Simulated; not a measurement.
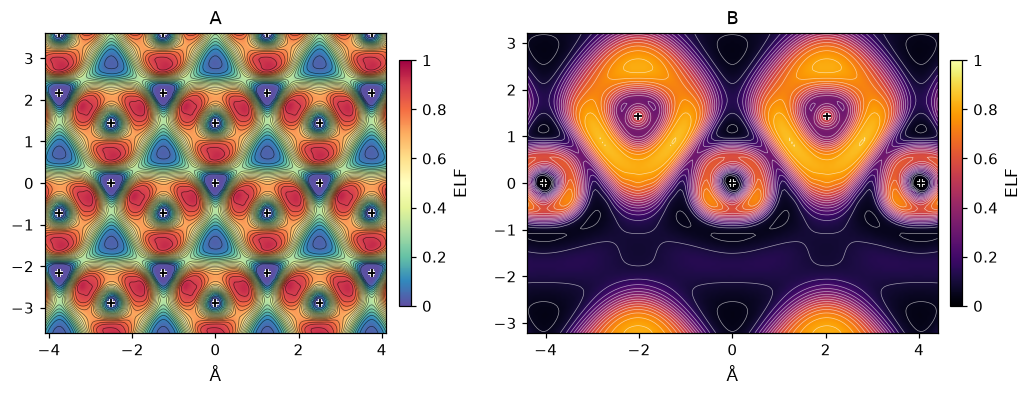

The ELF of 2 systems, each on a plane through atoms (crosses mark nuclei in the plane).

Method: DFT PBEsol, scalar-relativistic, plane waves, PAW.

System 1: BN, the (001) plane of the conventional cell. Space group R3m; a cell that goes back to a database of computed crystals (as listed there, or changed since), not necessarily the ambient phase.

```yaml
crystal:
  lattice:
    - [2.50419, 0.00000, 0.00000]
    - [-1.25210, 2.16870, 0.00000]
    - [0.00000, 0.00000, 10.44459]
  atoms:
    - { symbol: B, position: [0.66667, 0.33333, 0.33296] }
    - { symbol: B, position: [0.33333, 0.66667, 0.66629] }
    - { symbol: B, position: [0.00000, 0.00000, 0.99962] }
    - { symbol: N, position: [0.00000, 0.00000, 0.33281] }
    - { symbol: N, position: [0.66667, 0.33333, 0.66614] }
    - { symbol: N, position: [0.33333, 0.66667, 0.99948] }
```

System 2: TiSi, the (11̄0) plane of the calculation cell. Space group F-43m; started from the zinc blende prototype, which need not be the ambient phase; the program warned that a starting moment wasn't kept; spin-polarised, but the moments vanished.

```
CELL_PARAMETERS angstrom
0.00000 2.85985 2.85985
2.85985 0.00000 2.85985
5.71970 5.71970 0.00000
ATOMIC_POSITIONS crystal
Ti 0.00000 0.00000 0.00000
Si 0.25000 0.25000 0.12500
Ti 0.00000 0.00000 0.50000
Si 0.25000 0.25000 0.62500
```

**Match each panel to its system.**

Panel A is system 1, BN: the plane holds B and N. B–N (1.45 Å): the ELF peaks at about 0.95 between the atoms, as expected for a polar covalent bond. Panel B is system 2, TiSi: the plane holds Ti and Si. Ti–Si (2.48 Å): the ELF peaks at about 0.85 in the valence shell of Si, 0.9 Å from its nucleus, and is about 0.60 at the midpoint.

Wall-clock times: PBEsol cell relaxation (2 atoms), 37 s; PBEsol single point (4 atoms), 42 s. They ran on one thread of Arm Neoverse V2. Launch command: `dft run input.yaml --threads 1 --pin off --max-ram 2560MiB --backend cpu --events-out ev --progress --plain --runs-dir out`. The times give a sense of scale, and aren't a controlled comparison. The hosts were shared, and the program was a development build.
